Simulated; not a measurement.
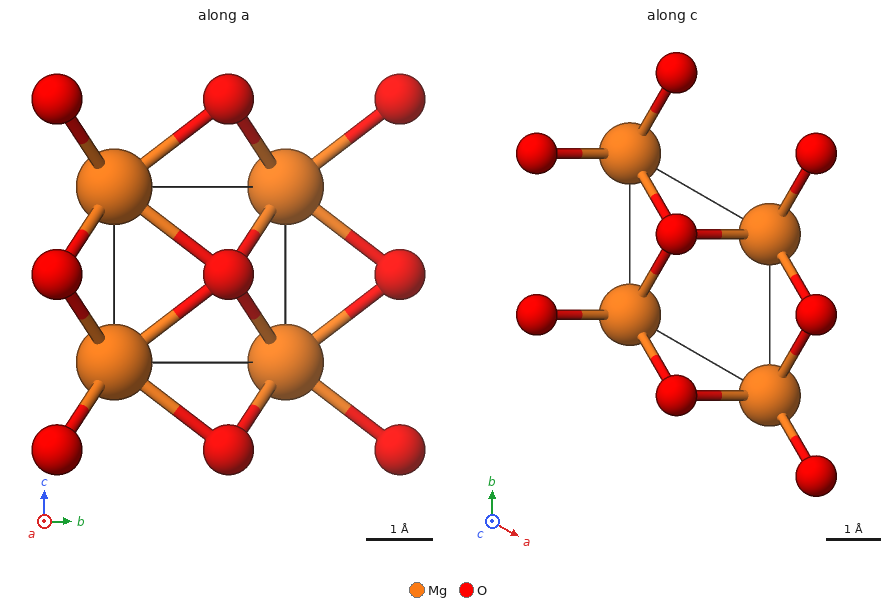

Ball-and-stick model, viewed along the a axis and along the c axis. One conventional unit cell is outlined, and atoms on its boundary appear in each equivalent place. A few atoms beyond the faces are included.

MgO, space group P-6m2 (No. 187), a = 3.03 Å, b = 3.03 Å, c = 2.68 Å, α = 90.00°, β = 90.00°, γ = 120.00°.

Setup: DFT PBE, scalar-relativistic, plane waves, PAW; an energy cutoff of 420 eV, k-points on a 9×9×8 grid, Gaussian smearing of 0.05 eV, no spin polarisation.

**How large a gap does the method give, if there is one?**

A semiconductor at this level, with a gap of 2.42 eV on the k-mesh (the true edges may lie between mesh points, so the gap can be somewhat smaller).

**What is the computed pressure?**

The computed pressure is -6.6 GPa (stretched: it would shrink). The stress isn't hydrostatic: its largest component is 10.8 GPa in size.

The structure was taken from a structure listed in the Materials Project. The cell was then strained or its atoms displaced on purpose. It was run through an electronic-structure code as a DFT input.

At this level of theory the cell isn't at rest (stretched, at -7 GPa), so its distances can differ from those at equilibrium, the more so the softer the solid.

The PBE single point behind this (2 atoms in its input) took 1.8 s (wall time) on one thread (processor not recorded). The command was `dft run input.yaml --threads 1 --pin off --max-ram 1228MiB --backend cpu --events-out ev --progress --plain --runs-dir out`. The program was a development build.
